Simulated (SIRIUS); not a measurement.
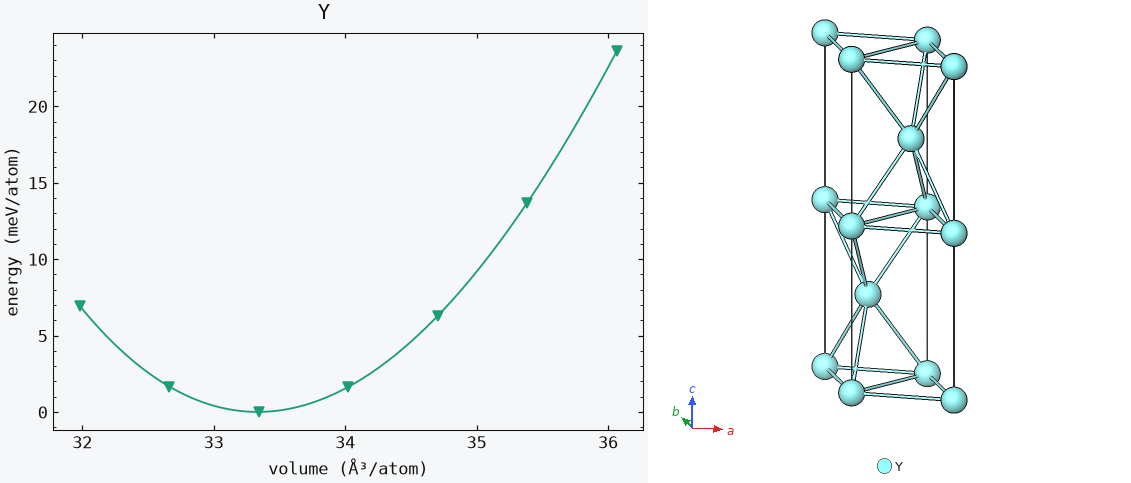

Plotted: energy against volume for Y, space group P6_3/mmc (No. 194). The conventional cell is drawn beside the plot.

Cell as given: a = 3.643 Å, b = 3.643 Å, c = 11.844 Å, α = 90.00°, β = 90.00°, γ = 120.00°; 4 atoms.

Method: all-electron LAPW DFT, no spin polarisation; energies at scaled volumes of the given cell, shape and fractions fixed, counted from the fit's minimum, third-order Birch-Murnaghan fit (SIRIUS 7.12.0). Level: BLYP.

```json
{"setting": "k mesh", "value": "8×8×3"}
{"setting": "occupations", "value": "Fermi–Dirac"}
{"setting": "smearing width", "value": "0.05 eV"}
{"setting": "potentials", "value": "all electron FP LAPW"}
{"setting": "program settings", "value": "basis apw+lo standard, gk cutoff 3.46 1/bohr, pw cutoff 20 1/bohr"}
```

What equilibrium volume and bulk modulus follow from the curve?

Answer. A third-order Birch–Murnaghan fit gives V0 = 33.34 Å³/atom, B0 = 38 GPa and B′ = 3.5.

Keep in mind: the atomic fractions, and in a volume scan the shape, are frozen while scaling, which makes layered, chain and framework solids too stiff.

Time and hardware: the BLYP equation of state behind this (4 atoms in its input) needed 49 min of wall time on one thread of Intel Xeon at 2.5 GHz (Skylake/Cascade Lake). The host was shared with other jobs.
